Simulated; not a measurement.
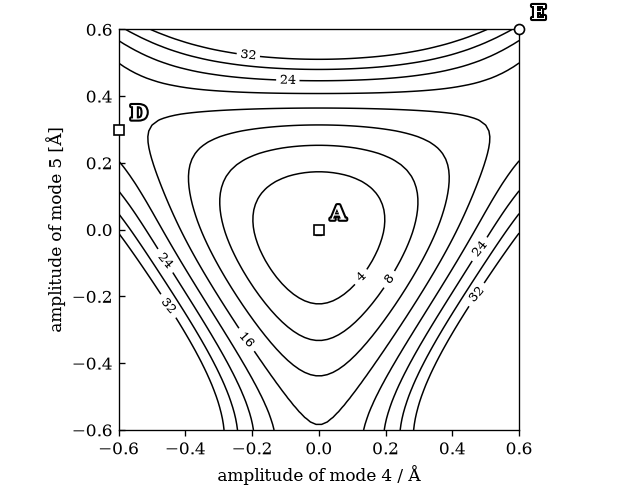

Cs (P6_3/mmc, No. 194; 2 atoms in the cell). 
- The energy is mapped over two normal modes frozen in (zone-centre modes of the 2-atom cell of this scan).
- Coordinates scanned: (1) amplitude of mode 4 (15 cm⁻¹), largest displacement; (2) amplitude of mode 5 (15 cm⁻¹), largest displacement.
- Nothing is relaxed (the cell and all other modes fixed).
- The scan uses a 5 × 5 grid; 15 points were computed and 10 follow by symmetry.
- Points are written as (first, second).
- Energies: meV per cell, counted from the lowest grid point.
- The calculation used DFT LDA, scalar-relativistic, plane waves, PAW. Settings: cutoff 420 eV, k-mesh 12×12×6 in the order of the run's cell vectors, gaussian smearing 0.15 eV, no spin polarisation.

The picture shows contour lines labelled in meV (none above 32), lettered points. Between grid points the surface is interpolated.

### Rank the lettered points by energy, lowest first.

A (0.0 meV), D (17.6 meV), E (26.8 meV).

The run behind this (2 atoms in its input) needed 16 min of wall time on one thread of Arm Neoverse N1. The command was `dft run input.yaml --threads 1 --pin off --max-ram 2048MiB --backend cpu --events-out ev --progress --plain --runs-dir out`. The host was shared with other jobs. The program was a development build.
